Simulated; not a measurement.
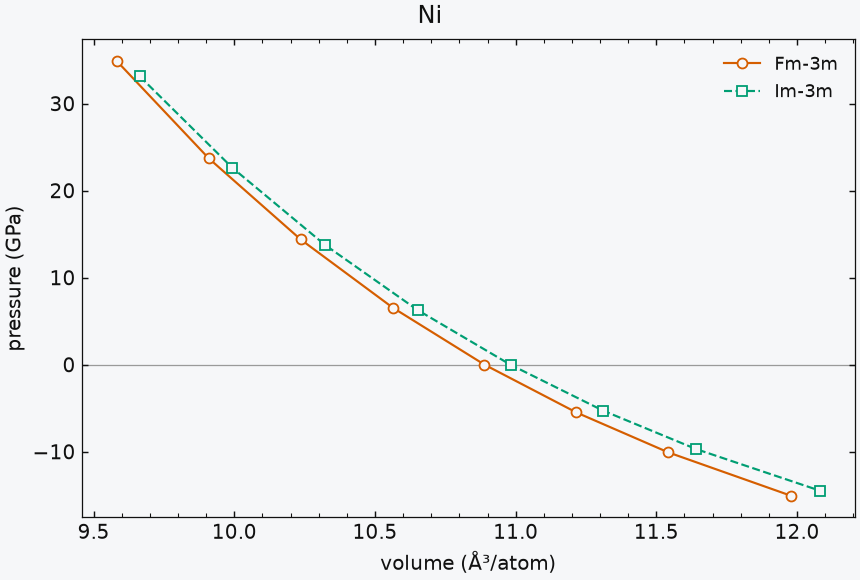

How it was computed, with an electronic-structure code: third-order Birch-Murnaghan fit to density functional energies at scaled volumes of the given relaxed cell, shape and atoms relaxed at each volume (as far as symmetry leaves them free); energies count from the fitted minimum; plane waves with PAW datasets, Γ-centred k mesh. Level: PBE, collinear spin.

```
       setting     value
   wave cutoff    420 eV
   occupations  Gaussian
smearing width    0.1 eV
```

Figure. Pressure against volume, with one curve for each structure, for Ni.

Settings that differ: Fm-3m: k mesh 20×20×20; Im-3m: k mesh 22×22×22.

The fitted equilibrium volumes, smallest first, are Fm-3m 10.89, Im-3m 10.98 Å³/atom. The fitted bulk moduli, smallest first, are Im-3m 192, Fm-3m 200 GPa. For Fm-3m, the pressure falls from 34.87 GPa at volume 9.583 Å³/atom to −15.05 GPa at 11.978 Å³/atom, and changes sign near 10.89 Å³/atom. For Im-3m, the pressure falls from 33.13 GPa at volume 9.664 Å³/atom to −14.46 GPa at 12.080 Å³/atom, and changes sign near 10.98 Å³/atom.

Wall time of the runs, where recorded: PBE single point (14 runs), 9.2 to 15 s each; PBE cell relaxation (2 runs), 41 to 47 s each. They ran on one thread of Arm Neoverse N1 or Arm Neoverse V2. The times give a sense of scale, and aren't a controlled comparison. The hosts were shared, so the times are rough. The program was a development build.
